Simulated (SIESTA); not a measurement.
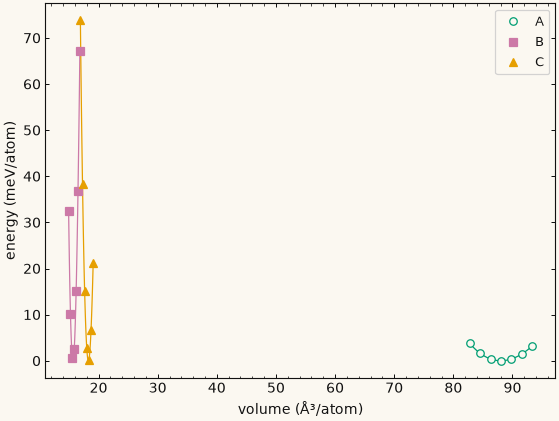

The figure shows the energy against volume, with one curve for each element, for Mo, Rb and Ta (all in space group Im-3m (No. 229)). The labels are replaced by letters.

Computed with SIESTA 5.4.2: DFT in numerical atomic orbitals with pseudopotentials, no spin polarisation; energies at scaled volumes of the given cell, shape and fractions fixed, counted from the fit's minimum, third-order Birch-Murnaghan fit. Level: PBE.

occupations Fermi–Dirac; smearing width 0.05 eV.

> Which letter stands for which compound?

A: Rb; B: Mo; C: Ta.

Note: mulliken charges mean little with such far-reaching orbitals (Rb, Ta); short basis over semicore shells (Ta).

Cost: 3 timed runs behind this (PBE equation of state) took 3.1 to 4.1 min of wall time each, on one thread of various Arm Neoverse and Intel Xeon processors. The hosts were shared with other jobs.
